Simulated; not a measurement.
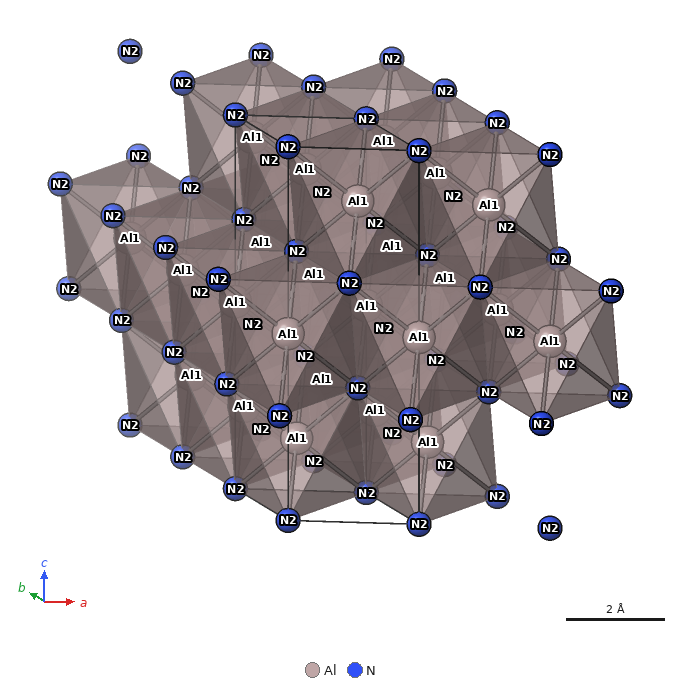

The input geometry of run A (polyhedral view of the cell 3 times as large as that of the calculation, set on its symmetry axes, repeated 2 × 3 × 1, seen slightly off an axis; polyhedra are completed across the faces of the cell; atoms are numbered from 1 in the order of the input).

## AlN: a failed or faulty run and its cure

System: AlN (R-3m, 2 atoms in the cell).
Method of run A: DFT, PBE, plane waves, PAW.

The structure derives from a Materials Project entry. Text and figures count atoms from 1; the logs count them from 0 in places.

### The input, run A
```yaml
crystal:
  lattice:
    - [0.2552739653, 2.1698287047, 2.1698287047]
    - [2.1698287047, 0.2552739653, 2.1698287047]
    - [2.1698287047, 2.1698287047, 0.2552739653]
  atoms:
    - { symbol: Al, position: [0.5, 0.5, 0.5] }
    - { symbol: "N", position: [0.0, 0.0, 0.0] }
basis:
  ecutwfc: 420
kpoints:
  mp_grid: { grid: [10, 10, 10] }
hamiltonian:
  xc: pbe
scf:
  occupations: { method: gaussian, width: 0.05 }
  max_iter: 75
output:
  forces: true
  eigenvalues: true
  stress: true
magnetization:
  spin_polarized: 2.5
```

Launched with:
```bash
dft run input.yaml --threads 1 --pin off --max-ram 2560MiB --backend cpu --events-out ev --progress --plain --runs-dir out
```

Hardware: 1 thread of AMD EPYC (Zen 3), 32 GiB of memory available, shared host.

### Output (run A)
```
Error: YAML parse error: error: line 23 column 19: invalid boolean (strict mode expects true/false)
  --> <input>:23:19
   |
21 |   stress: true
22 | magnetization:
23 |   spin_polarized: 2.5
   |                   ^ invalid boolean (strict mode expects true/false)
```

**Diagnose this run and give a change of the input that cures it.**

A setting was made wrong on purpose: a value of the wrong type (`magnetization.spin_polarized`). The program refused the input: “YAML parse error: error: line 23 column 19: invalid boolean (strict mode expects true/false) --> <input>:23:19 | 21 | stress: true 22 | magnetization: 23 | spin_polarized: 2.5 | ^ invalid boolean (strict mode expects true/false)”

A run of the same system that converges differs from this input as follows (lines with − go, lines with + come):
```diff
-  max_iter: 75
-magnetization:
-  spin_polarized: 2.5
```

### Output, shortened to warnings, some set-up lines, iterations and results (run B)
```
Basis set: ecut = 420 eV, 327 PW (Γ), exchange–correlation on 48×48×48 points (8 copies of the dense FFT grid, shifted against one another)
Symmetry: 12 space group operations
k-points: 116 of 1000
Initial density: superposition of atomic densities (neutral atoms: chi_scale 0, normalization atom), corrected by the library's trained network
[...]
SCF iter   1: F=—  HF=-923.120187 eV  |F-HF|=—  |Δ(HF+E_count)|=         —  Δρ=2.84e-3  dr2=3.49e-4  ethr=1.77e-3  ⟨swp⟩=4.6  Hψ=6409  notcnv=0
SCF iter   2: F=—  HF=-923.120201 eV  |F-HF|=—  |Δ(HF+E_count)|=   1.44e-5  Δρ=1.32e-3  dr2=6.68e-5  ethr=4.36e-6  ⟨swp⟩=2.3  Hψ=2214  notcnv=0
SCF iter   3: F=—  HF=-923.120246 eV  |F-HF|=—  |Δ(HF+E_count)|=   4.49e-5  Δρ=4.14e-4  dr2=2.52e-5  ethr=8.35e-7  ⟨swp⟩=2.1  Hψ=1353  notcnv=0
SCF iter   4: F=—  HF=-923.120239 eV  |F-HF|=—  |Δ(HF+E_count)|=   7.05e-6  Δρ=6.17e-5  dr2=3.39e-7  ethr=3.15e-7  ⟨swp⟩=2.4  Hψ=1319  notcnv=0
SCF iter   5: F=-923.120239 eV  HF=-923.120239 eV  |F-HF|=4.98e-8  |Δ(HF+E_count)|=   1.66e-7  Δρ=2.04e-5  dr2=7.00e-8  ethr=4.24e-9  ⟨swp⟩=2.1  Hψ=1337  notcnv=0
SCF iter   6: F=-923.120239 eV  HF=-923.120239 eV  |F-HF|=4.16e-9  |Δ(HF+E_count)|=   2.16e-8  Δρ=6.46e-6  dr2=6.67e-9  ethr=8.75e-10  ⟨swp⟩=2.4  Hψ=3513  notcnv=0
SCF 1 converged in 6 iterations: F = -923.120239 eV  dr2 = 6.67e-9
SCF converged after 6 iterations
Free energy (F): -923.120239 eV
Harris-Foulkes:  -923.120239 eV  (|F-HF|=4.16e-9)
Internal energy: -923.120239 eV  (E = F + TS)
E sigma→0 (E₀):  -923.120239 eV
Fermi energy:    13.021851 eV
--- Per-component energies (eV) ---
  E_band       = 38.837167
  E_kinetic    = 161.943072
  E_local      = -170.071564  (includes V_loc(G=0)·N_el)
  E_nonlocal   = 54.264721
  E_hartree    = 62.450131
  E_xc         = -102.792645
  E_vxc        = -109.394169  (∫ρ·V_xc dr)
  E_paw        = -594.681055  (= ΣΔE_a)
  E_vpaw       = -22.806141  (= ΣTr[D̂ρ^β])
  E_aug_tail   = 0.000095  (compensation charges beyond the density's cutoff)
  E_ewald      = -334.232993
  E_smearing   = -0.000000  (= −TS)
  E_closure    = -0.000000  (closes the sum)
  Σ components = -923.120239   (vs F -923.120239, Δ=0.00e0)
--- Forces (eV/Å), atoms counted from 1 ---
  atom   1  Al     0.00000000     0.00000000    -0.00000000
  atom   2  N      0.00000000     0.00000000     0.00000000
  max |Σ_I F_I| component: 3.94e-31 eV/Å
--- Stress (GPa, compression-positive) ---
        3.738219     -43.414720     -43.414720
      -43.414720       3.738219     -43.414720
      -43.414720     -43.414720       3.738219
  P = ⅓ Tr σ = 3.7382 GPa (37.382 kbar)
```

### The two runs side by side

```tsv
quantity	run A	run B
outcome	refused	converged
free energy per atom (eV)	–	−461.5601
gap on the mesh (eV)	–	1.83
pressure (GPa)	–	3.74
volume per atom (Å³)	–	8.42
largest force (eV/Å)	–	0.000
SCF iterations	–	6
irreducible k-points	–	116
plane waves at Γ	–	327
```
